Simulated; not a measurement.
Cell and atoms:

```
Al
1.0
     2.44527    0.00000    0.00000
    -1.22263    2.11767    0.00000
     0.00000    0.00000    3.98005
Al
2
Direct
  0.66667 0.33333 0.75000
  0.33333 0.66667 0.25000
```

### Work out the structure from the coordinates.

The element is aluminium. The lattice is primitive hexagonal and the space group P6_3/mmc (No. 194). In terms of structure types, this is hexagonal close-packed (Mg type). The cell holds two atoms. Around each Al lie twelve Al in an anticuboctahedral arrangement at 2.44 to 2.45 Å. The bonds build a three-dimensional framework.

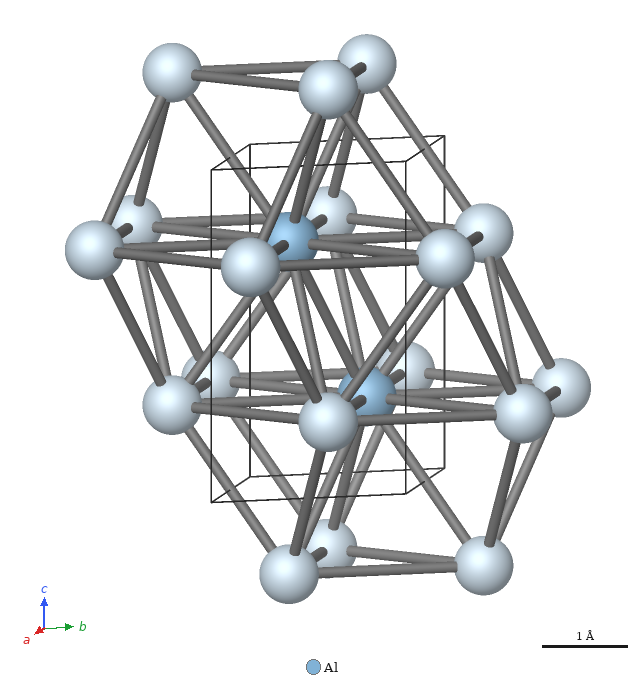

Drawn in the ball-and-stick manner and seen slightly off an axis. The parallelepiped is the conventional unit cell. Atoms just outside the outline that bond to atoms inside are added, in fainter colours.

Origin of the cell: a structure listed in the Materials Project. It was relaxed with the program, DFT PBE+D3(BJ), scalar-relativistic, plane waves, PAW under a constraint or pressure on the cell, so some stress remains.

At this level of theory the cell isn't at rest (compressed, at 90 GPa), so its distances can differ from those at equilibrium, the more so the softer the solid.

Cost: the run behind this (2 atoms in its input) took 28 s of wall time on one thread (processor not recorded). Command: `dft run input.yaml --threads 1 --pin off --max-ram 1331MiB --backend cpu --events-out ev --progress --plain --runs-dir out`. The program was a development build.
